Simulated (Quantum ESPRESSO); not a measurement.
**InSe: 7 runs along one coordinate**

System: InSe (8 atoms in the cell).
Method: Kohn-Sham DFT of a periodic cell, LDA, GBRV 1.5 LDA, no spin polarisation (Quantum ESPRESSO 7.5).

The 7 runs differ only in the geometry, by an even scaling of the cell at fixed fractional positions. The structure derives from an entry of the Crystallography Open Database.

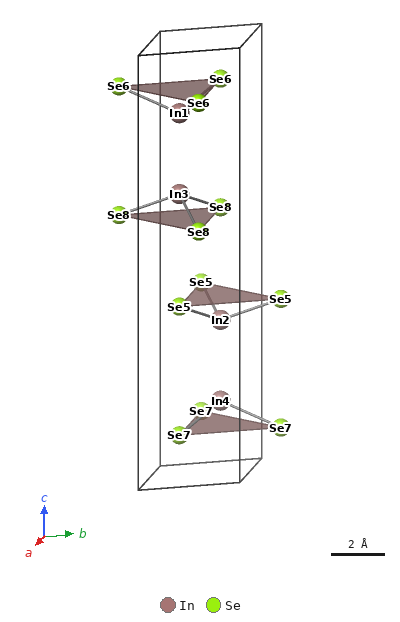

Figure 1. The structure of run 4 (polyhedral view of the cell of the calculation, seen slightly off an axis; polyhedra are completed across the faces of the cell; atoms are numbered from 1 in the order of the input). An atom can appear more than once, as a periodic image.

## Input of run 4
```
&CONTROL
  calculation = 'scf'
  prefix = 'pwscf'
  outdir = './tmp'
  pseudo_dir = './pseudo'
  tprnfor = .true.
  tstress = .true.
  disk_io = 'nowf'
/
&SYSTEM
  ibrav = 0
  nat = 8
  ntyp = 2
  ecutwfc = 56
  ecutrho = 448
  nbnd = 50
  occupations = 'smearing'
  smearing = 'fd'
  degauss = 0.00367493
/
&ELECTRONS
  conv_thr = 1.6d-09
  electron_maxstep = 120
  mixing_beta = 0.5
/
ATOMIC_SPECIES
In   114.8180 in_lda_v1.4.uspp.F.UPF
Se    78.9710 se_lda_v1.uspp.F.UPF
CELL_PARAMETERS angstrom
   4.0500000000    0.0000000000    0.0000000000
  -2.0250000000    3.5074028853    0.0000000000
   0.0000000000    0.0000000000   16.9300000000
ATOMIC_POSITIONS crystal
In     0.6666666667    0.3333333333    0.8430000000
In     0.3333333333    0.6666666667    0.3430000000
In     0.6666666667    0.3333333333    0.6570000000
In     0.3333333333    0.6666666667    0.1570000000
Se     0.6666666667    0.3333333333    0.3980000000
Se     0.3333333333    0.6666666667    0.8980000000
Se     0.6666666667    0.3333333333    0.1020000000
Se     0.3333333333    0.6666666667    0.6020000000
K_POINTS automatic
6 6 1 0 0 0
```

Command:
```bash
OMP_NUM_THREADS=1 mpirun -n 2 pw.x -nk 2 -in pw.in > pw.out
```

Run 6 differs from it as follows:
```diff
-   4.0500000000    0.0000000000    0.0000000000
-  -2.0250000000    3.5074028853    0.0000000000
-   0.0000000000    0.0000000000   16.9300000000
+   4.1032955855    0.0000000000    0.0000000000
+  -2.0516477927    3.5535582162    0.0000000000
+   0.0000000000    0.0000000000   17.1527887067
```

## Results, with one run withheld

| run | volume per atom (Å³) | free energy per atom, from the lowest run given (meV) | pressure (GPa) |
| --- | --- | --- | --- |
| 1 | 28.258 | 81.12 | 7.45 |
| 2 | 28.859 | 55.66 | 5.91 |
| 3 | 29.460 | 35.67 | 4.53 |
| 4 | 30.061 | 20.58 | 3.29 |
| 5 | 30.663 | 9.90 | 2.18 |
| 6 | 31.264 | ? | ? |
| 7 | 31.865 | 0.00 | 0.30 |

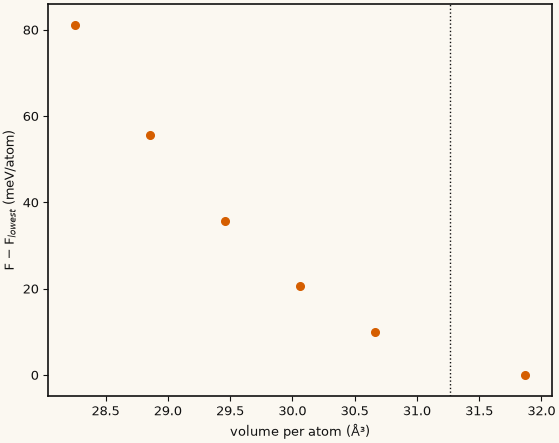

Figure 2. Free energy per atom of the runs given; the dotted line marks run 6.

Fit the runs given and predict run 6.

A cubic polynomial in V^(−2/3) (the Birch–Murnaghan form), fitted to the 6 runs given, misses them by at most 0.01 meV per atom. With x = V^(−2/3) − 0.10399 Å⁻², it reads F = 26.071 + 10450 x + 1.0507e+06 x² + 3.5993e+06 x³ (meV per atom). At run 6 it gives 3.17 meV per atom, and the run itself gives 3.18. The slope of the fit gives a pressure −dF/dV of 1.30 GPa there, and the run prints 1.19 GPa. The two needn't agree exactly: the fit is approximate, and the printed stress carries an error of its own. The fit has no minimum inside this range.

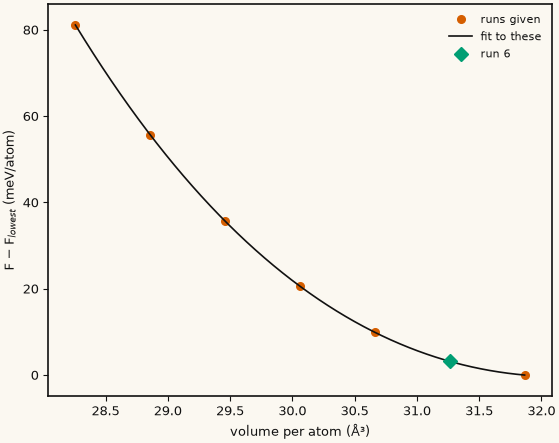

Figure 3. The fit and the withheld run.

## Some lines of the output (run 6)
```
[...]
     total energy              =    -702.62373080 Ry
     total energy              =    -705.29800683 Ry
     total energy              =    -705.37519489 Ry
     total energy              =    -705.38225818 Ry
     total energy              =    -705.38387369 Ry
     total energy              =    -705.38399961 Ry
     total energy              =    -705.38402158 Ry
     total energy              =    -705.38402200 Ry
     total energy              =    -705.38402205 Ry
     the Fermi energy is     5.6425 ev
!    total energy              =    -705.38402205 Ry
     The total energy is F=E-TS. E is the sum of the following terms:
     Computing stress (Cartesian axis) and pressure
          total   stress  (Ry/bohr**3)                   (kbar)     P=       11.89
```

Notes: Points of doubt noted for this run: coarse mesh.

Time and hardware: 7 timed runs behind this (LDA single point; inputs of 8 atoms) took 65 to 75 s of wall time each (median 71 s), on 2 MPI ranks of Arm Neoverse V2. The hosts were shared with other jobs.
